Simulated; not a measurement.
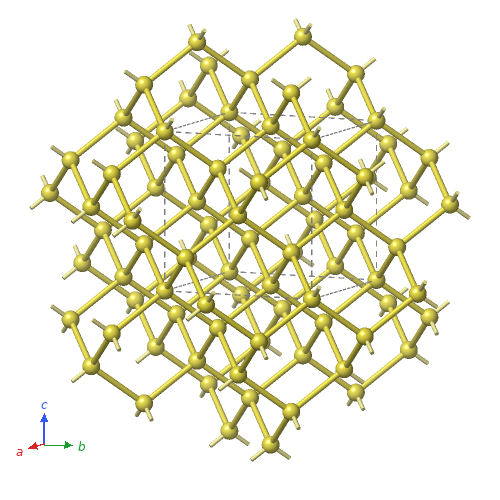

A cut-out of a periodic net derived from a crystal structure. Nodes are coloured by topological kind. Short stubs are edges that leave the cut-out.

Describe the net.

A uninodal 4-connected, three-periodic net. It is the dia net, known from diamond, zinc blende and cristobalite.

Give point symbol and coordination sequence.

6^6, sequence 4, 12, 24, 42.

Origin of the net. CsNbN2 (space group Fd-3m, No. 227). Coordinates: coordinates from a relaxation with DFT PBEsol, scalar-relativistic, plane waves, PAW. Bonds are taken as N–Nb below 2.2 Å; Cs is left out of the net, as the electropositive filling of the structure; no other contact counts. Atoms with one bond or none are removed and atoms with two bonds are replaced by edges, until no such atom is left. Nb is a 4-connected node. N becomes part of the edges.

Time and hardware: the PBEsol cell relaxation behind this (8 atoms in its input) needed 8.8 s (wall time) on 4 threads of Intel Xeon Platinum 8488C (Sapphire Rapids), with a peak memory of 0.68 GiB. The host was shared, so the time is rough. The program was a development build.
